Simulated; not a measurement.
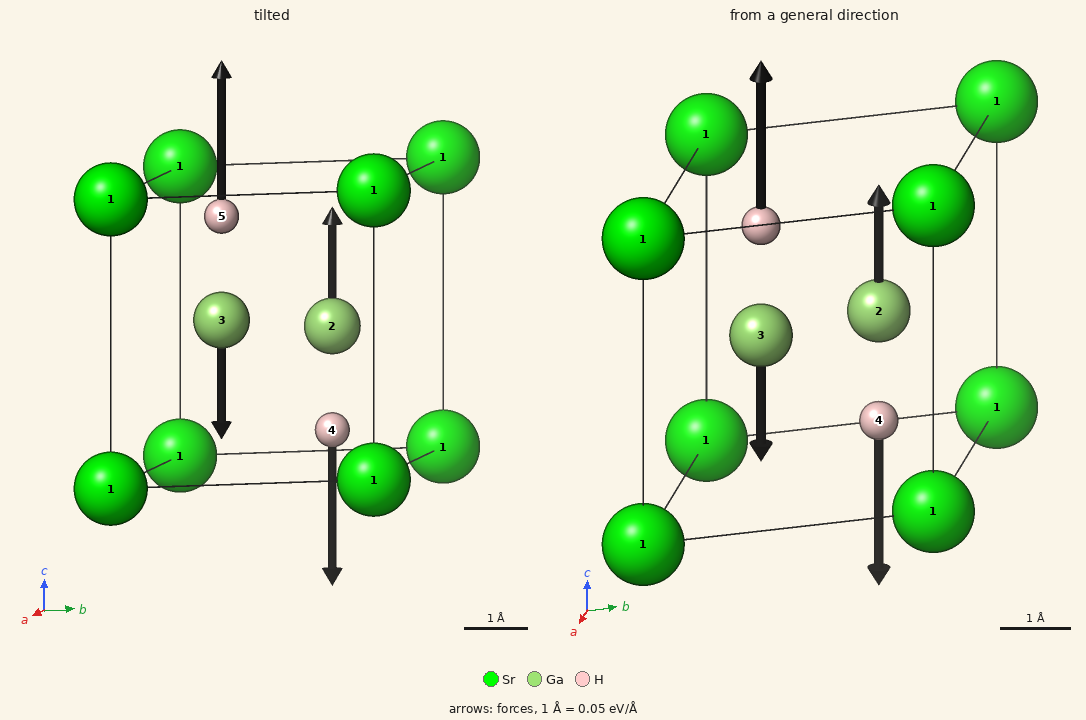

Shown here is a spheres-only view of the crystal, taken slightly off an axis and from a general direction. The outline marks the simulation cell. The arrows are the computed forces on the atoms.

System: SrGa$_{2}$H$_{2}$. The calculation used DFT PBE, scalar-relativistic, plane waves, PAW, with wavefunction cutoff 420 eV, a 12×12×10 grid in reciprocal space, Gaussian smearing of 0.15 eV, no spin polarisation.

### Do the forces show a relaxed structure?

No. The atoms still feel forces of up to about 0.11 eV/Å, above a usual threshold of 0.01 to 0.03 eV/Å.

### Which atom has the biggest force on it?

H4 and H5, about 0.11 eV/Å.

The model was built from a structure as deposited in the Crystallography Open Database. Earlier steps of the study may have refined or changed the cell and positions. It was run through an electronic-structure code as a DFT input.

Timing: the PBE single point behind this (5 atoms in its input) took 10 s (wall time) on one thread (processor not recorded). The program was a development build.
